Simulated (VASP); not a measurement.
## Energy of CuO along an even scaling of the cell

System: CuO (6 atoms in the cell).
Method: Kohn-Sham DFT of a periodic cell, PBE, VASP PAW PBE potentials, recommended, no spin polarisation (VASP 6.6.1).

The 7 runs differ only in the geometry, by an even scaling of the cell at fixed fractional positions. The structure derives from a Materials Project entry.

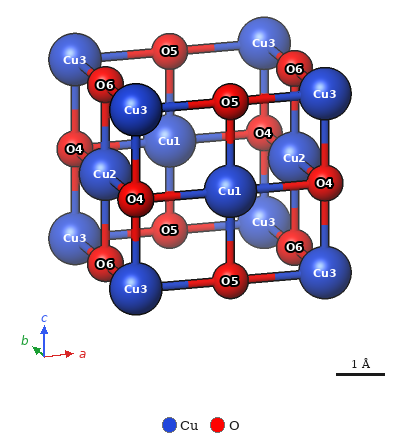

Figure 1. The structure of run 4 (ball-and-stick view of the cell of the calculation, seen slightly off an axis; atoms are numbered from 1 in the order of the input).

### INCAR of run 4
```
SYSTEM = CuO
ALGO     = Normal         ! electronic algorithm
EDIFF    = 1E-7           ! SCF threshold, eV
ENCUT    = 520            ! plane-wave cutoff, eV
GGA      = PE             ! functional
ISIF     = 2              ! what is computed and relaxed
ISMEAR   = -1             ! smearing method
LASPH    = .True.         ! aspherical terms in the spheres
LCHARG   = .True.         ! write CHGCAR
LELF     = .True.         ! ELF
LREAL    = .False.        ! projectors in reciprocal space
LVHAR    = .True.       
LWAVE    = .False.        ! write WAVECAR
NBANDS   = 34             ! bands
NELM     = 100            ! most SCF steps
PREC     = Accurate       ! precision mode
SIGMA    = 0.05           ! smearing width, eV
```

### KPOINTS of run 4
```
k-points
0
Gamma
  7 7 7
  0 0 0
```

### POSCAR of run 4
```
CuO
1.0
    4.1609370000      0.0000000000      0.0000000000
    0.0000000000      4.1609370000      0.0000000000
    0.0000000000      0.0000000000      3.8876430000
Cu O
3 3
Direct
    0.5000000000      0.0000000000      0.5000000000
    0.0000000000      0.5000000000      0.5000000000
    0.0000000000      0.0000000000      0.0000000000
    0.0000000000      0.0000000000      0.5000000000
    0.5000000000      0.0000000000      0.0000000000
    0.0000000000      0.5000000000      0.0000000000
```

Command:
```bash
cat potpaw_PBE.64/Cu/POTCAR potpaw_PBE.64/O/POTCAR > POTCAR
mpirun -np 1 vasp_std > vasp.out
```

Lattice vectors (Å) and fractional positions of run 4:
```
   4.160937    0.000000    0.000000
   0.000000    4.160937    0.000000
   0.000000    0.000000    3.887643
Cu  0.500000  0.000000  0.500000
Cu  0.000000  0.500000  0.500000
Cu  0.000000  0.000000  0.000000
O   0.000000  0.000000  0.500000
O   0.500000  0.000000  0.000000
O   0.000000  0.500000  0.000000
```

Run 6 has the same physical settings and fractional positions; its lattice vectors (Å) are:
```
   4.215692    0.000000    0.000000
   0.000000    4.215692    0.000000
   0.000000    0.000000    3.938802
```

### Results, with one run withheld

```csv
run,volume per atom (Å³),"free energy per atom, from the lowest run given (meV)",pressure (GPa)
1,10.545,33.68,13.16
2,10.769,17.81,9.11
3,10.994,7.28,5.53
4,11.218,1.51,2.33
5,11.442,0.00,−0.54
6,11.667,?,?
7,11.891,8.01,−5.40
```

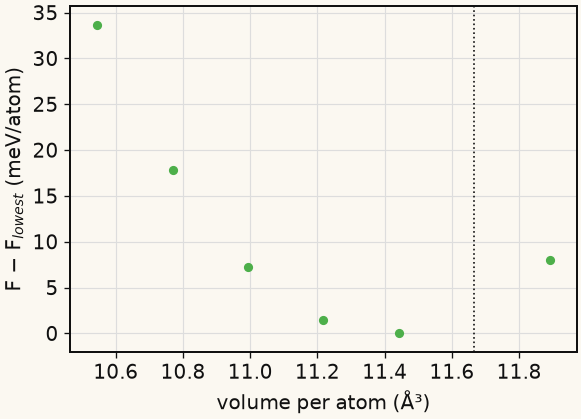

Figure 2. Free energy per atom of the runs given; the dotted line marks run 6.

Estimate the energy of run 6 from the others.

A cubic polynomial in V^(−2/3) (the Birch–Murnaghan form), fitted to the 6 runs given, misses them by at most 0.02 meV per atom. With x = V^(−2/3) − 0.20062 Å⁻², it reads F = 3.2721 + 1962.1 x + 2.9381e+05 x² + 5.1936e+05 x³ (meV per atom). At run 6 it gives 2.31 meV per atom, and the run itself gives 2.31. The slope of the fit gives a pressure −dF/dV of −2.91 GPa there, and the run prints −3.11 GPa. The two needn't agree exactly: the fit is approximate, and the printed stress carries an error of its own. The fit has its minimum at 11.415 Å³ per atom, where V d²F/dV² gives 140 GPa. Cell shape and fractional positions are held, so this is the stiffness under even scaling; the relaxed bulk modulus wasn't computed.

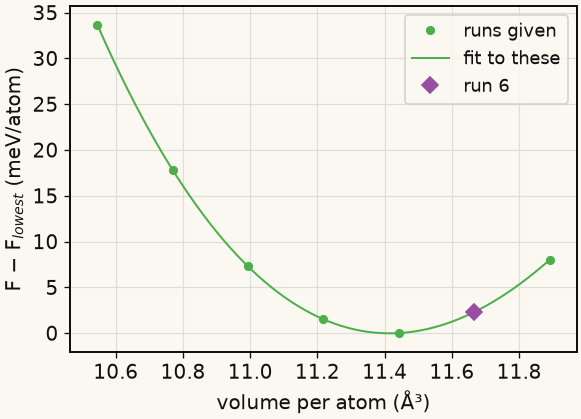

Figure 3. The fit and the withheld run.

### OSZICAR and lines of OUTCAR (run 6)
```
N       E                     dE             d eps       ncg     rms          rms(c)
DAV:   1     0.545417878895E+03    0.54542E+03   -0.23410E+04  2752   0.224E+03
DAV:   2     0.596362507980E+02   -0.48578E+03   -0.45734E+03  2758   0.469E+02
DAV:   3    -0.319655242918E+02   -0.91602E+02   -0.86093E+02  3494   0.218E+02
DAV:   4    -0.378619653230E+02   -0.58964E+01   -0.58178E+01  4076   0.595E+01
DAV:   5    -0.379266610194E+02   -0.64696E-01   -0.64590E-01  3888   0.726E+00    0.214E+01
DAV:   6    -0.344389656526E+02    0.34877E+01   -0.73324E+01  4054   0.166E+02    0.192E+01
DAV:   7    -0.282869892481E+02    0.61520E+01   -0.28134E+01  3578   0.127E+02    0.553E+00
DAV:   8    -0.281888654876E+02    0.98124E-01   -0.35185E+00  3958   0.171E+01    0.365E+00
DAV:   9    -0.281089421708E+02    0.79923E-01   -0.48324E-01  4356   0.173E+01    0.344E+00
DAV:  10    -0.279861942991E+02    0.12275E+00   -0.34291E-01  4774   0.183E+01    0.170E+00
DAV:  11    -0.279678474183E+02    0.18347E-01   -0.11779E-01  4828   0.905E+00    0.104E+00
DAV:  12    -0.279534847568E+02    0.14363E-01   -0.45469E-02  4288   0.503E+00    0.324E-01
DAV:  13    -0.279531893822E+02    0.29537E-03   -0.94624E-03  4124   0.138E+00    0.188E-01
DAV:  14    -0.279529465774E+02    0.24280E-03   -0.65687E-04  4300   0.378E-01    0.443E-02
DAV:  15    -0.279530463882E+02   -0.99811E-04   -0.49630E-04  4866   0.367E-01    0.833E-02
DAV:  16    -0.279529680195E+02    0.78369E-04   -0.96211E-05  4536   0.203E-01    0.262E-02
DAV:  17    -0.279529663478E+02    0.16717E-05   -0.47686E-05  4194   0.693E-02    0.218E-03
DAV:  18    -0.279529672936E+02   -0.94580E-06   -0.28202E-06  3664   0.174E-02    0.205E-03
DAV:  19    -0.279529672511E+02    0.42505E-07   -0.10851E-07  2250   0.801E-03
   1 F= -.27952967E+02 E0= -.27936678E+02  d E =-.325792E-01
[... from OUTCAR:]
  free energy    TOTEN  =       -27.95296725 eV
  energy without entropy =      -27.92038809  energy(sigma->0) =      -27.93667767
 E-fermi :   3.6905     XC(G=0): -10.9627     alpha+bet :-10.0039
  free  energy   TOTEN  =       -27.9529672511 eV
  energy  without entropy=      -27.9203880919  energy(sigma->0) =      -27.93667767
```

Notes: The run has no spin polarisation, so a magnetic state may lie lower.

Wall time of the runs with 6 atoms in the input: PBE single point, 1.8 min; PBE equation of state (6 runs), 1.8 to 2 min each. They ran on one MPI rank of Intel Xeon Platinum 8375C (Ice Lake). This isn't a like-for-like benchmark. The hosts were shared with other jobs.
